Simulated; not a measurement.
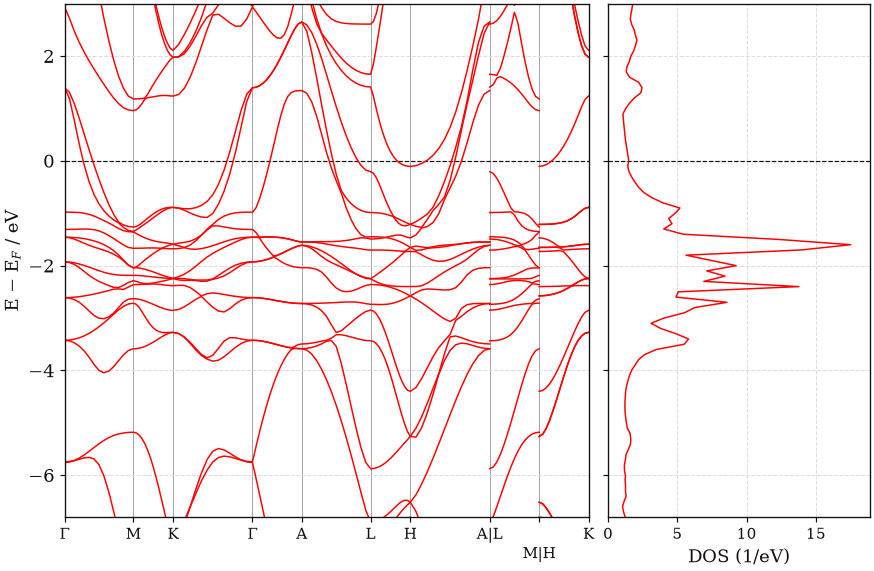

Band structure and density of states. Energies are counted from the Fermi level.

Question: Which of these calculations gave it?
A. Ga3Ni2, space group P-3m1, 5 atoms in the cell; PBE, no spin polarisation
B. YC2, space group I4/mmm (No. 139), 3 atoms in the cell; PBE+SOC
C. NaNiO2, space group R-3m (No. 166), 4 atoms in the cell; r2SCAN

Answer: A. A metal: 4 bands cross the Fermi level along this path. Bands cross the Fermi level on Γ–M, K–Γ, Γ–A, A–L, L–H, H–A and H–K, and not on M–K and L–M. At M the nearest levels lie 1.26 eV below and 0.96 eV above the Fermi level. A hexagonal (primitive) lattice: the path Γ–M–K–Γ–A–L–H–A|L–M|H–K runs through the special points of its Brillouin zone.

Computed with an electronic-structure code: DFT PBE, scalar-relativistic, plane waves, PAW, no spin polarisation, 12×12×8 k mesh.

The run has no spin polarisation, so a magnetic state may lie lower.

Run times: 3 timed runs behind this (inputs of 3 to 5 atoms) took 51 s to 7.9 min of wall time each, on one thread of Arm Neoverse V2 or Intel Xeon 6975P-C (Granite Rapids). The hosts were shared with other jobs. The program was a development build.
